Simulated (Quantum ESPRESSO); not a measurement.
## A series of single points on HgS

System: HgS (2 atoms in the cell).
Method: Kohn-Sham DFT of a periodic cell, PBE, SSSP 1.3 efficiency PBE, no spin polarisation (Quantum ESPRESSO 7.5).

The 7 runs differ only in the geometry, by an even scaling of the cell at fixed fractional positions. The structure derives from an entry of the Crystallography Open Database.

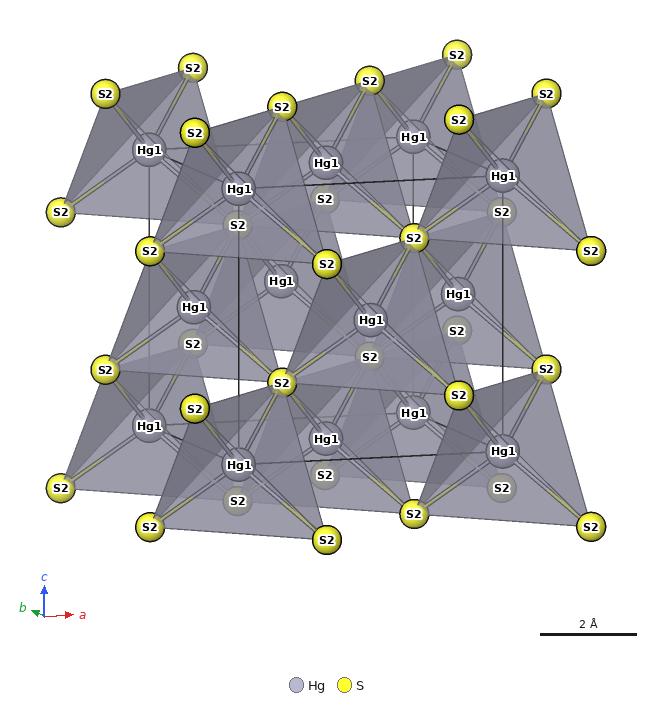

Figure 1. The structure of run 4 (polyhedral view of the cell 4 times as large as that of the calculation, set on its symmetry axes, seen slightly off an axis; polyhedra are completed across the faces of the cell; atoms are numbered from 1 in the order of the input).

**Input of run 4**
```
&CONTROL
  calculation = 'scf'
  prefix = 'pwscf'
  outdir = './tmp'
  pseudo_dir = './pseudo'
  tprnfor = .true.
  tstress = .true.
  disk_io = 'low'
/
&SYSTEM
  ibrav = 0
  nat = 2
  ntyp = 2
  ecutwfc = 60
  ecutrho = 440
  nbnd = 20
  occupations = 'smearing'
  smearing = 'fd'
  degauss = 0.00367493
/
&ELECTRONS
  conv_thr = 4d-10
  electron_maxstep = 120
  mixing_beta = 0.5
/
ATOMIC_SPECIES
Hg   200.5920 Hg_ONCV_PBE-1.0.oncvpsp.upf
S     32.0600 s_pbe_v1.4.uspp.F.UPF
CELL_PARAMETERS angstrom
   0.0000000000    2.9258500000    2.9258500000
   2.9258500000    0.0000000000    2.9258500000
   2.9258500000    2.9258500000    0.0000000000
ATOMIC_POSITIONS crystal
Hg     0.0000000000    0.0000000000    0.0000000000
S      0.7500000000    0.7500000000    0.7500000000
K_POINTS automatic
8 8 8 0 0 0
```

**File pp_density.in of run 4**
```
&INPUTPP
  prefix = 'pwscf'
  outdir = './tmp'
  filplot = 'density.dat'
  plot_num = 0
/
&PLOT
  nfile = 1
  filepp(1) = 'density.dat'
  iflag = 3
  output_format = 6
  fileout = 'density.cube'
/
```

**File pp_potential.in of run 4**
```
&INPUTPP
  prefix = 'pwscf'
  outdir = './tmp'
  filplot = 'potential.dat'
  plot_num = 11
/
&PLOT
  nfile = 1
  filepp(1) = 'potential.dat'
  iflag = 3
  output_format = 6
  fileout = 'potential.cube'
/
```

Command:
```bash
OMP_NUM_THREADS=1 pw.x -in pw.in > pw.out
OMP_NUM_THREADS=1 pp.x -in pp_density.in > pp_density.out
OMP_NUM_THREADS=1 pp.x -in pp_potential.in > pp_potential.out
```

Lattice vectors (Å) and fractional positions of run 4:
```
   0.000000    2.925850    2.925850
   2.925850    0.000000    2.925850
   2.925850    2.925850    0.000000
Hg  0.000000  0.000000  0.000000
S   0.750000  0.750000  0.750000
```

Run 6 has the same physical settings and fractional positions; its lattice vectors (Å) are:
```
   0.000000    2.964352    2.964352
   2.964352    0.000000    2.964352
   2.964352    2.964352    0.000000
```

**Results, with one run withheld**

| run | volume per atom (Å³) | free energy per atom, from the lowest run given (meV) | pressure (GPa) |
| --- | --- | --- | --- |
| 1 | 23.544 | 80.96 | 9.01 |
| 2 | 24.045 | 55.58 | 7.16 |
| 3 | 24.546 | 35.66 | 5.51 |
| 4 | 25.047 | 20.63 | 4.03 |
| 5 | 25.548 | 9.97 | 2.71 |
| 6 | 26.049 | ? | ? |
| 7 | 26.550 | 0.00 | 0.47 |

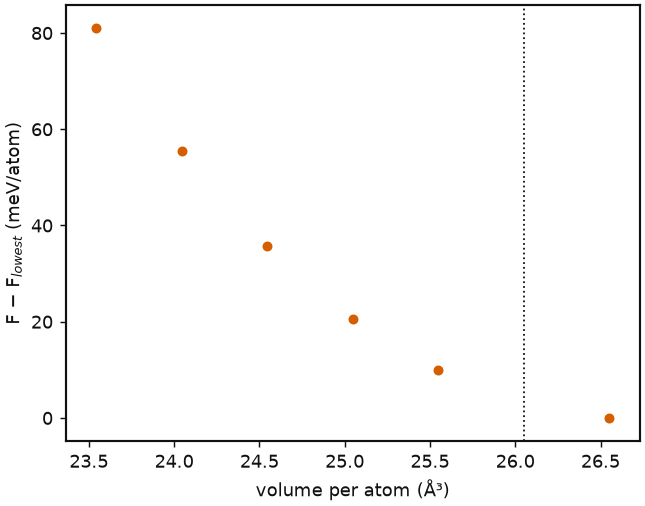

Figure 2. Free energy per atom of the runs given; the dotted line marks run 6.

Estimate the energy of run 6 from the others.

A cubic polynomial in V^(−2/3) (the Birch–Murnaghan form), fitted to the 6 runs given, misses them by under 0.01 meV per atom. With x = V^(−2/3) − 0.11744 Å⁻², it reads F = 26.075 + 9214.9 x + 8.1803e+05 x² + 2.8764e+06 x³ (meV per atom). At run 6 it gives 3.23 meV per atom, and the run itself gives 3.23. The slope of the fit gives a pressure −dF/dV of 1.57 GPa there, and the run prints 1.53 GPa. The fit has no minimum inside this range.

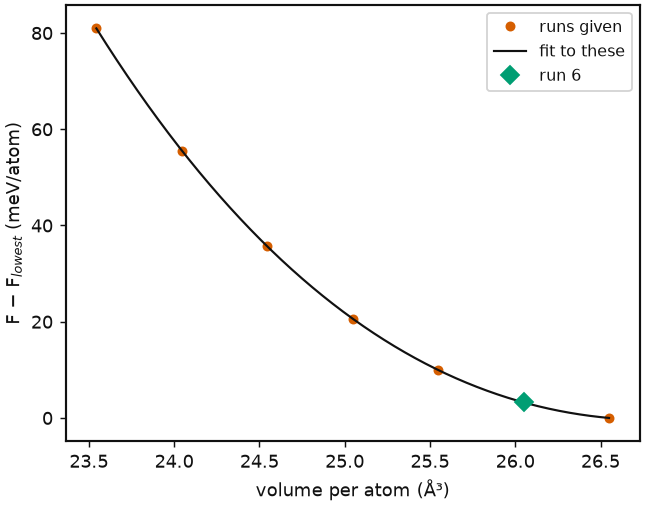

Figure 3. The fit and the withheld run.

**Some lines of the output (run 6)**
```
[...]
     number of k points=    29  Fermi-Dirac smearing, width (Ry)=  0.0037
     total energy              =    -334.22505367 Ry
     total energy              =    -334.25708091 Ry
     total energy              =    -334.25978193 Ry
     total energy              =    -334.25990790 Ry
     total energy              =    -334.25993441 Ry
     total energy              =    -334.25993605 Ry
     total energy              =    -334.25993627 Ry
     total energy              =    -334.25993629 Ry
     the Fermi energy is     7.7618 ev
!    total energy              =    -334.25993629 Ry
     The total energy is F=E-TS. E is the sum of the following terms:
     Computing stress (Cartesian axis) and pressure
          total   stress  (Ry/bohr**3)                   (kbar)     P=       15.30
```

Notes: Spin–orbit coupling is left out, which matters for Hg.

Time and hardware: 7 timed runs behind this (PBE single point; inputs of 2 atoms) took 45 to 73 s of wall time each (median 63 s), on one thread of Intel Xeon Platinum 8375C (Ice Lake). The hosts were shared, so the times are rough.
